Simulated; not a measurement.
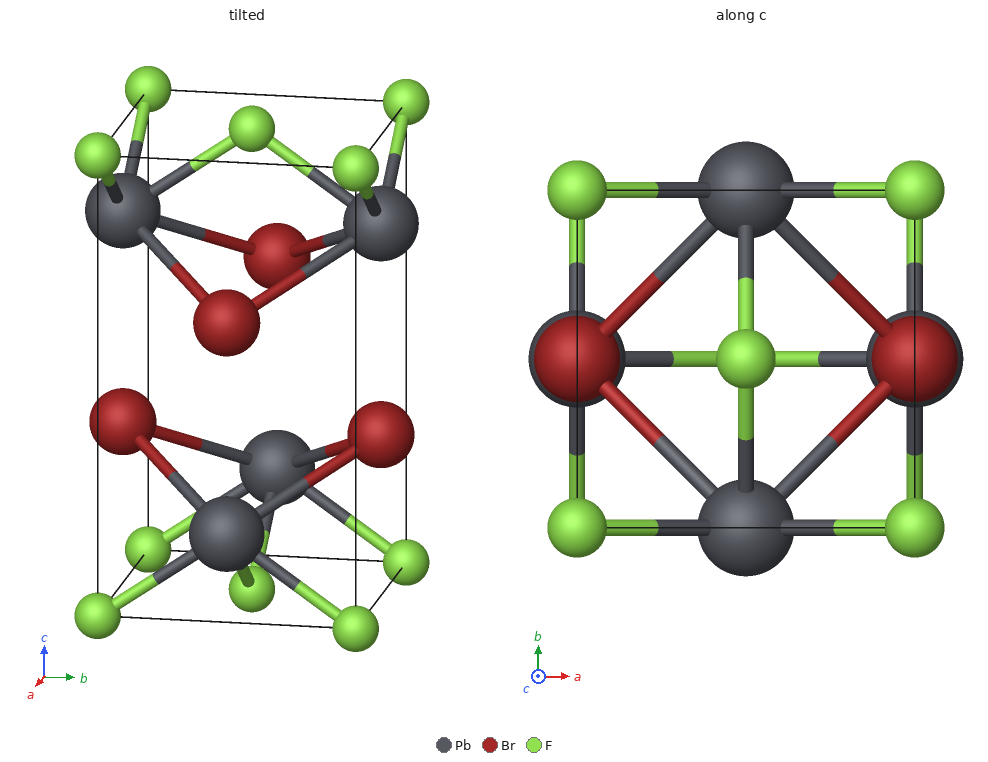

Drawn in the ball-and-stick manner and seen slightly off an axis and along the c axis. The edges of the conventional unit cell are marked.

PbBrF, PbFCl type, space group P4/nmm (No. 129), a = 4.170 Å, b = 4.170 Å, c = 7.555 Å, α = 90.00°, β = 90.00°, γ = 90.00°. It goes back to a structure based on an entry of the Crystallography Open Database. Earlier steps of the study, as a rule a relaxation of our own, may have changed the cell and positions, so they can lie some per cent off the listed ones. It went into a calculation with the program.

This one geometry was computed with an electronic-structure code (DFT, plane waves, PAW) at three levels of theory: PBE, r2SCAN and HSE06.

**Which level gives the highest pressure at this volume, and what does that say about its equilibrium volume?**

Highest: PBE (3.1 GPa), which points to the largest equilibrium volume. Lowest, with the smallest volume: r2SCAN (1.2 GPa). Levels within 0.5 GPa of each other can't be told apart.

**How does the band gap change with the level of theory?**

PBE: a gap of 2.54 eV, direct; r2SCAN: a gap of 2.97 eV, direct; HSE06: a gap of 3.50 eV, direct.

**Collect the results in a table.**

| level | cutoff (eV) | k-mesh of the run's cell | gap (eV) | pressure (GPa) |
| --- | --- | --- | --- | --- |
| PBE | 420 | 6×6×4 | 2.54 | 3.1 |
| r2SCAN | 500 | 6×6×4 | 2.97 | 1.2 |
| HSE06 | 420 | 4×4×2 | 3.50 | 1.7 |

Gaps are taken on the k-mesh, the band path or extra points of each run.

Wall-clock times with 6 atoms in the input: PBE single point, 2.2 s; r2SCAN single point, 5.2 s; HSE06 single point, 41 s. They ran on 4 threads of Arm Neoverse V2. Launch command: `dft run input.yaml --threads 4 --pin off --max-ram 4608MiB --backend cpu --events-out ev --progress --plain --runs-dir out`. The times give a sense of scale, and aren't a controlled comparison. The hosts were shared, and the program was a development build.
